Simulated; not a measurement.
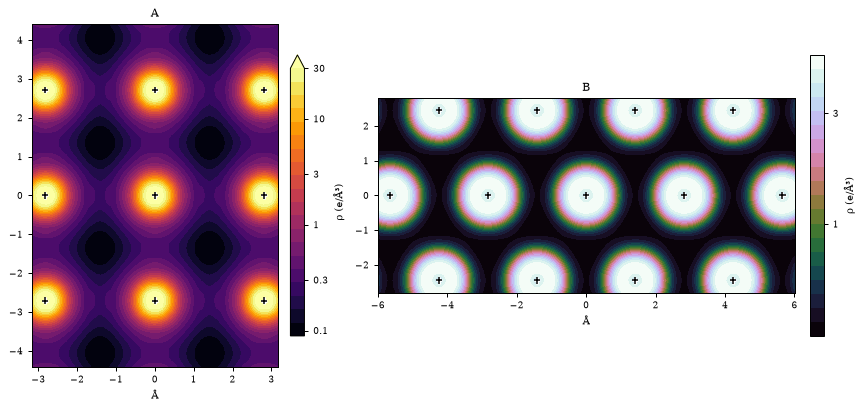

The valence pseudo-density of 2 systems, each on a plane through atoms (crosses mark nuclei in the plane).

All numbers below come from an electronic-structure code, Kohn-Sham DFT of a periodic cell, PBEsol0, built-in PAW.

System 1: Ge, the (100) plane of the conventional cell. Space group P6/mmm; a cell that goes back to a database of computed crystals (as listed there, or changed since), not necessarily the ambient phase.

System 2: W, the (111) plane of the conventional cell. Space group Fm-3m.

```
CELL_PARAMETERS angstrom
3.99629 0.00000 0.00000
0.00000 3.99629 0.00000
0.00000 0.00000 3.99629
ATOMIC_POSITIONS crystal
W 0.00000 0.00000 0.00000
W 0.50000 0.50000 0.00000
W 0.50000 0.00000 0.50000
W 0.00000 0.50000 0.50000
```

Q: Match each panel to its system.

A: Panel A is system 1, Ge: the plane holds Ge. Ge–Ge (2.71 Å): ρ at the midpoint is about 0.36 e/Å³. Panel B is system 2, W: the plane holds W. W–W (2.83 Å): the density is about 0.37 e/Å³ at the midpoint.

Time and hardware: of two timed runs behind this (PBEsol0 cell relaxation), the shorter took 61 s of wall time and the longer 84 s, on one NVIDIA H100 GPU, with 2 threads of AMD EPYC 7R13 (Zen 3). The hosts were shared, so the times are rough. The program was a development build.
